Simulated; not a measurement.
**Ti$_{10}$O$_{13}$: density, localisation and related maps**

Input file:

```
crystal:
  lattice:
    - [4.5834355306, -2.0506338463, 0.0009805605]
    - [4.5834355306, 2.0506338463, 0.0009805605]
    - [-0.8940475255, 0.0, 11.9470352281]
  atoms:
    - { symbol: Ti, position: [0.1676654222, 0.1676654222, 0.5399866373] }
    - { symbol: Ti, position: [0.4488184617, 0.4488184617, 0.6235308604] }
    - { symbol: Ti, position: [0.5511815383, 0.5511815383, 0.3764691396] }
    - { symbol: Ti, position: [0.8323345778, 0.8323345778, 0.4600133627] }
    - { symbol: Ti, position: [0.6170438972, 0.6170438972, 0.153544982] }
    - { symbol: Ti, position: [0.9326062884, 0.9326062884, 0.2309014082] }
    - { symbol: Ti, position: [0.6929654932, 0.6929654932, 0.9276970601] }
    - { symbol: Ti, position: [0.3070345068, 0.3070345068, 0.0723029399] }
    - { symbol: Ti, position: [0.0673937116, 0.0673937116, 0.7690985918] }
    - { symbol: Ti, position: [0.3829561028, 0.3829561028, 0.846455018] }
    - { symbol: O, position: [0.9616865412, 0.9616865412, 0.6116934333] }
    - { symbol: O, position: [0.2625548443, 0.2625548443, 0.6967733491] }
    - { symbol: O, position: [0.643346819, 0.643346819, 0.5419183308] }
    - { symbol: O, position: [0.0383134588, 0.0383134588, 0.3883065667] }
    - { symbol: O, position: [0.356653181, 0.356653181, 0.4580816692] }
    - { symbol: O, position: [0.7374451557, 0.7374451557, 0.3032266509] }
    - { symbol: O, position: [0.1196911733, 0.1196911733, 0.1530753276] }
    - { symbol: O, position: [0.4201322819, 0.4201322819, 0.228215727] }
    - { symbol: O, position: [0.1838151968, 0.1838151968, 0.9224129492] }
    - { symbol: O, position: [0.5, 0.5, 0.0] }
    - { symbol: O, position: [0.8161848032, 0.8161848032, 0.0775870508] }
    - { symbol: O, position: [0.5798677181, 0.5798677181, 0.771784273] }
    - { symbol: O, position: [0.8803088267, 0.8803088267, 0.8469246724] }
basis:
  ecutwfc: 420
kpoints:
  mp_grid: { grid: [10, 10, 4] }
  band_path:
    path:
      - [[0.0, 0.0, 0.0], [-0.30032056, 0.30032056, 0.0]]
      - [[-0.69967944, -0.30032056, 0.0], [-0.5, -0.5, 0.0], [0.0, 0.0, 0.0], [-0.5, -0.5, 0.5], [-0.70254453, -0.29745547, 0.5]]
      - [[-0.29745547, 0.29745547, 0.5], [0.0, 0.0, 0.5], [0.0, 0.0, 0.0]]
      - [[-0.5, 0.0, 0.5], [0.0, 0.0, 0.0], [-0.5, 0.0, 0.0]]
    npoints: 10
hamiltonian:
  xc: pbesol
scf:
  occupations: { method: gaussian, width: 0.1 }
  n_extra_bands: 57
output:
  forces: true
  stress: true
  eigenvalues: true
  populations: true
  dos: { projected: true, de: 0.02, nscf_kmesh: { grid: [15, 15, 6] } }
  bader: false
  write_density: true
  write_potential: true
  elf: true
  volumetric_format: npy
```

Run with:

```sh
dft run input.yaml --threads 4 --pin off --max-ram 10240MiB --backend cpu --events-out ev --progress --plain --runs-dir out
```

Below, planes, directions and counts refer to the conventional cell (a = 9.17 Å, b = 4.10 Å, c = 11.98 Å, α = 90.00°, β = 94.27°, γ = 90.00°).

Space group C2/m; a cell that goes back to a database of computed crystals (as listed there, or changed since), not necessarily the ambient phase; computed without spin polarisation.

Level of theory: DFT PBEsol, scalar-relativistic, plane waves, PAW.

In a PAW calculation such maps are meaningful between the atoms, not at the nuclei.

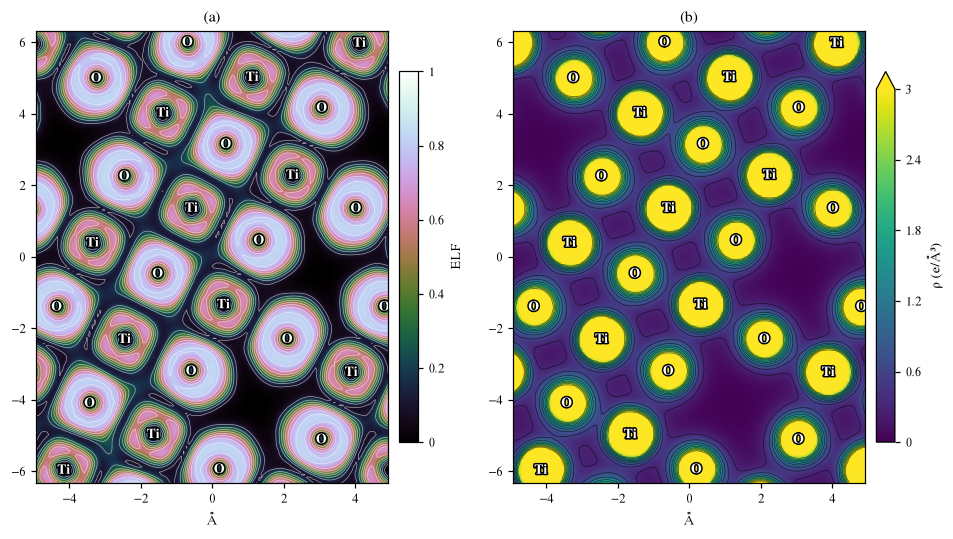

Figure 1. (a) ELF; (b) valence charge density (pseudo) on the (010) plane of the conventional cell.

**Read the bonding off the picture.**

The section cuts through Ti and O sites.
Ti–O (1.98 Å): the density is about 0.63 e/Å³ at the midpoint; the ELF peaks at about 0.80 in the valence shell of O, 0.6 Å from its nucleus, and is about 0.15 at the midpoint (no shared electron pair shows on this line).
Ti–Ti (2.69 Å): the density is about 0.26 e/Å³ at the midpoint; the ELF is about 0.20 at the midpoint: no localised pair shows between them.
Ti–O (2.03 Å): the density is about 0.56 e/Å³ at the midpoint; the ELF peaks at about 0.80 in the valence shell of O, 0.6 Å from its nucleus, and is about 0.15 at the midpoint; no localised pair shows between them.
Ti–O (2.07 Å): ρ at the midpoint is about 0.5 e/Å³; the ELF peaks at about 0.80 in the valence shell of O, 0.6 Å from its nucleus, and is about 0.15 at the midpoint; no localised pair shows between them.
Ti–O (2.13 Å): the density is about 0.44 e/Å³ at the midpoint; the ELF peaks at about 0.85 in the valence shell of O, 0.6 Å from its nucleus, and is about 0.15 at the midpoint: no shared electron pair shows on this line.
Between the atoms the lowest density in this plane is 0.02 e/Å³.
The features right at Ti lie inside the PAW spheres, where the map follows smoothed inner orbitals and isn't to be read closely.

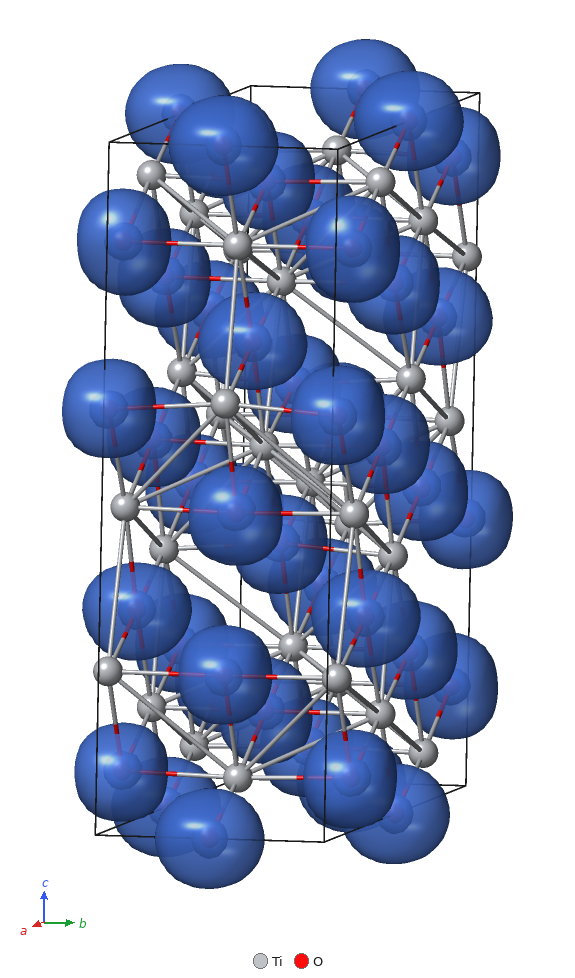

Figure 2. Isosurface of the ELF at 0.65 (blue), seen slightly off an axis. Only the valence region is drawn (cores and ρ < 0.01 e/Å³ removed). Sticks mark near contacts.

**Where are the electrons localised?**

The ELF exceeds this value in 26 regions wrapped around O (the valence shell of each), counted in one cell of 46 atoms. Regions shared between cells count once.

**Metal or insulator at this level of theory?**

It has no gap at the Fermi level in this calculation; for some compounds with open d or f shells that is a failure of the functional, or of the magnetic order tried, and not a property.

Run time: the PBEsol single point behind this (23 atoms in its input) took 4.9 min of wall time on 4 threads of Intel Xeon at 2.7 GHz, with a peak memory of 6.4 GiB. The host was shared, so the time is rough. The program was a development build.
